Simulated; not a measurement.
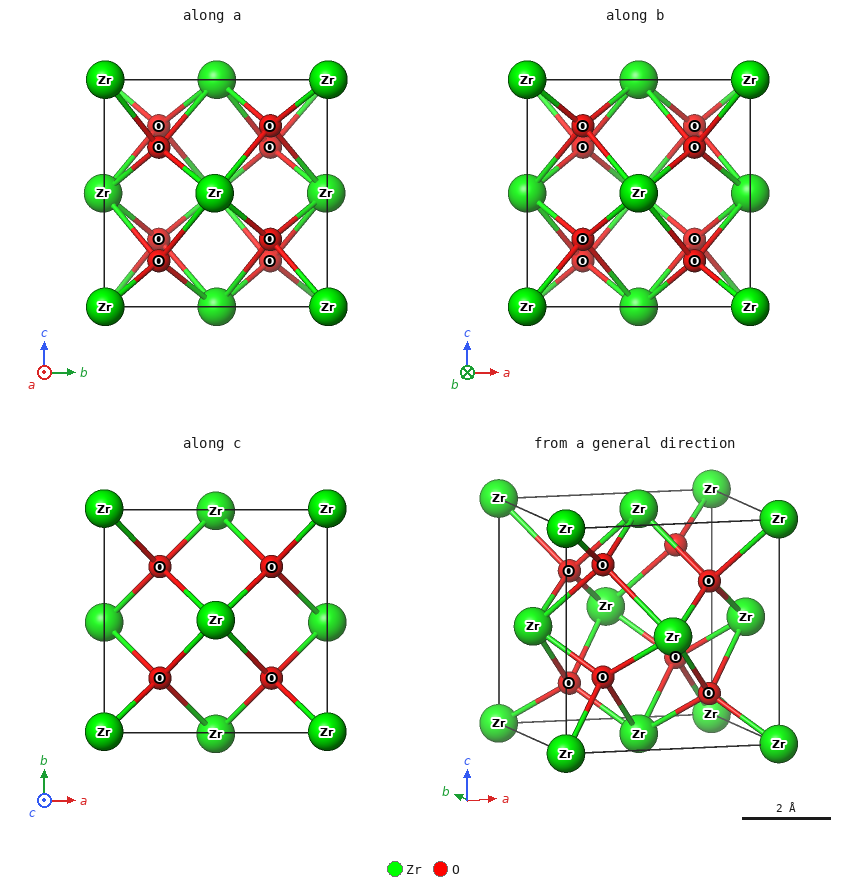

The structure above is drawn in ball-and-stick style and viewed along the a axis, along the b axis, along the c axis and from a general direction. Thin lines show the drawn cell (a repeat of the simulation cell), with boundary atoms drawn in all their periodic places.

Edges and angles: a = 5.09 Å, b = 5.09 Å, c = 5.18 Å, α = 90.00°, β = 90.00°, γ = 90.00°.

### Count the atoms and give the formula.

ZrO2. The cell holds 4 Zr, 8 O, counting shared atoms by their share.

### To which atoms is each O bonded?

Four Zr in a distorted tetrahedral arrangement at about 2.1 to 2.4 Å.

### Does the bonding give isolated units, chains, sheets or a framework?

The bonds build a three-dimensional framework.

It goes back to a structure as deposited in the Crystallography Open Database. The cell was then strained or its atoms displaced on purpose. A calculation with the program used it as input.

At this level of theory the cell isn't at rest (compressed, at 5 GPa), so its distances can differ from those at equilibrium, the more so the softer the solid.

The PBE single point behind this (6 atoms in its input) needed 1.5 s of wall time on 2 threads of AMD EPYC 9R45 (Zen 5), with a peak memory of 0.43 GiB. The command was `dft run input.yaml --threads 2 --pin off --max-ram 5120MiB --backend cpu --events-out ev --progress --plain --runs-dir out`. The host was shared, so the time is rough. The program was a development build.
